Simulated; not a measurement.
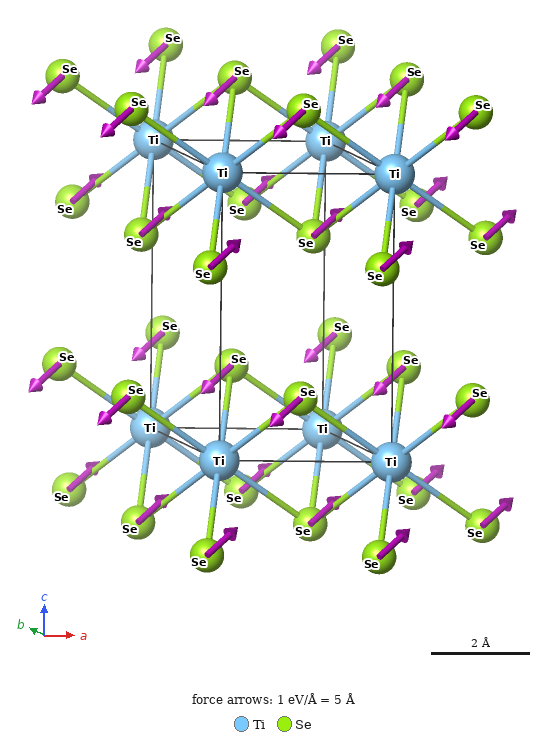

A changed version of crystalline TiSe₂ (set up in P-3m1), with the computed forces as purple arrows. Besides, the cell is strained by +2.0 % along [3 2 1] and −1.0 % across it (volume 0.0 %). The picture is a ball-and-stick view of the cell of the calculation, seen slightly off an axis.

Method: DFT, PBEsol, PAW with the program's default frozen-core files, scalar-relativistic. (plane-wave cutoff 420 eV; k-point mesh 12 × 12 × 6; occupations fermi dirac; smearing width 0.03 eV; no spin polarisation)

### Describe the distortion and the response.

The atoms keep their fractional coordinates. No relaxation follows. Among the bonded contacts that change: Se–Ti 2.553 → 2.533 to 2.577 Å. The space group (tolerance 0.01 Å) goes from P-3m1 (No. 164) to P-1 (No. 2). The energy rises by 3.8 meV per atom. The pressure goes from −2.3 to −2.2 GPa. The principal stresses (compression positive) are −0.4 GPa roughly along [1 1 −1], −2.1 GPa roughly along [1 −1 0], −4.2 GPa along [3 3 1]. The largest forces, 0.21 eV/Å, act on 2 Se atoms of the calculation's cell.

Limits of the set-up: layers or molecules are held without a dispersion correction, so any spacing between them is unreliable.

Timing: of two timed runs behind this (inputs of 3 atoms), the shorter took 18 s of wall time and the longer 46 s, on one thread of Intel Xeon 6975P-C (Granite Rapids) or Intel Xeon Platinum 8375C (Ice Lake). The hosts were shared, so the times are rough. The program was a development build.
